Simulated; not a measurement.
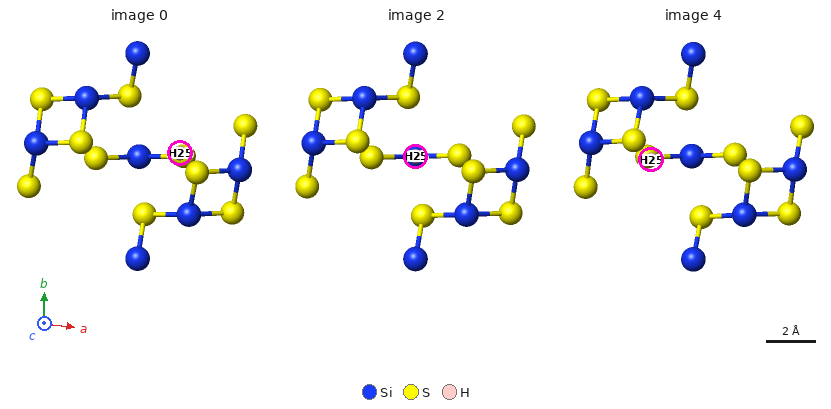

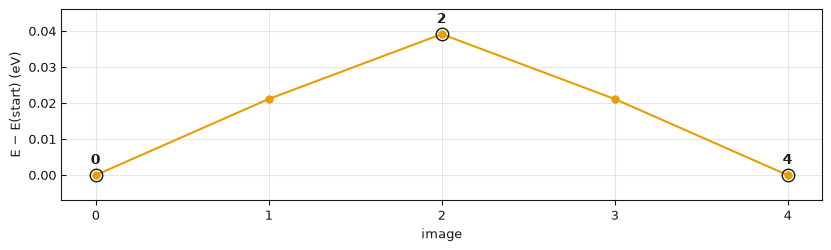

A search for the minimum-energy path of a defect cell of composition Si₈HS₁₆ (25 atoms in the cell) by the nudged elastic band. Images are numbered from 0 (start) to 4 (end). Style: ball-and-stick. Shown: the atoms within 4.7 Å of the middle of the path, along the c axis. The moving atom is ringed, with any periodic copies. Bonds to atoms that aren't drawn are left out.

Level of theory: DFT PBE, scalar-relativistic, plane waves, PAW. Set-up: plane-wave cutoff 420 eV; k-point mesh 2 × 2 × 2; Gaussian smearing 0.02 eV; spin collinear; 3 movable images; climbing image.

Read off the barrier and say what moves.

The two ends have the same energy, and the highest point, image 2, lies 0.039 eV above the start. The H atom travels furthest, 3.42 Å from end to end, roughly along [−3 −1 0], on a straight line. At the highest image its nearest neighbour (S) is 2.52 Å away, against 2.93 Å at the start. The band is converged.

Limits of the set-up: the periodic images lie only 8.5 Å apart, so the values are limited by the cell's size.

The PBE path search behind this (25 atoms in its input) took 3.4 min of wall time on 4 threads of AMD EPYC 7B13 (Zen 3), with a peak memory of 3.8 GiB. Launch command: `dft run input.yaml --threads 4 --pin off --max-ram 8192MiB --backend cpu --events-out ev --progress --plain --runs-dir out`. The host was shared, so the time is rough. The program was a development build.
